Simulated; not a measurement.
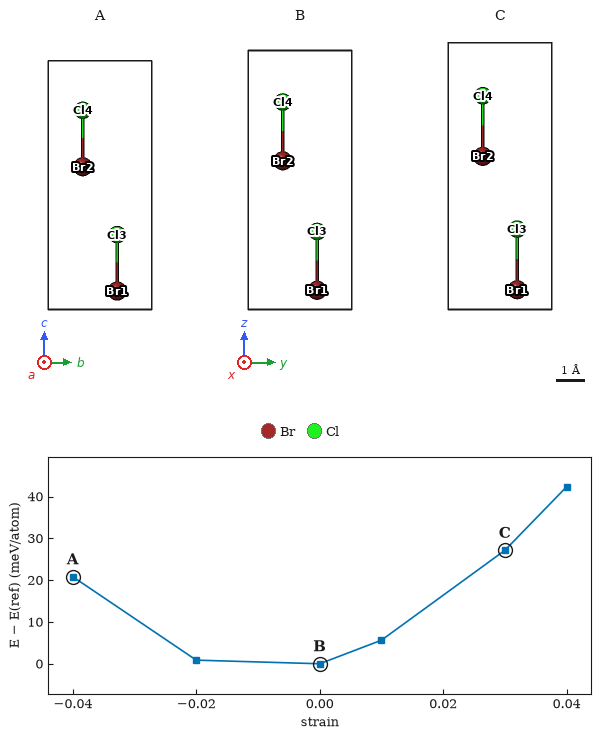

Energy scan for solid BrCl (P6_3mc), in which the cell is strained along z alone, with the atoms kept at their fractional coordinates. x, y and z are the Cartesian axes of the input. The lettered frames are marked on the plot. Style: ball-and-stick. Shown: the cell of the calculation, repeated 2 × 1 × 1 with one cell outlined, along the a axis.

Level of theory: DFT PBEsol, scalar-relativistic, plane waves, PAW. Settings: plane-wave cutoff 420 eV; k-point mesh 9 × 9 × 4; occupations gaussian; smearing width 0.05 eV; no spin polarisation. Energies (free energies at the smearing named) are counted from the cell as listed in its source, which wasn't relaxed.

### Describe the profile.

The lowest computed point lies at the strain 0.00 (0.0 meV/atom). At the ends of the scan the energy is 20.8 meV/atom (−0.04) and 42.3 meV/atom (0.04). The unrelaxed reference is under a pressure of −0.7 GPa, which tilts the curve. The distortion keeps the space group P6_3mc. At the strain −0.04 the cell of the drawing goes c 9.537 → 9.155 Å.

The computed points:

```csv
strain,E − E(ref) (meV/atom)
−0.040,20.8
−0.020,0.9
0.000,0.0
0.010,5.6
0.030,27.1
0.040,42.3
```

Time and hardware: 6 of the runs behind this (PBEsol single point; inputs of 4 atoms) took 17 to 23 s of wall time each (median 19 s), on one thread (processor not recorded). The program was a development build.
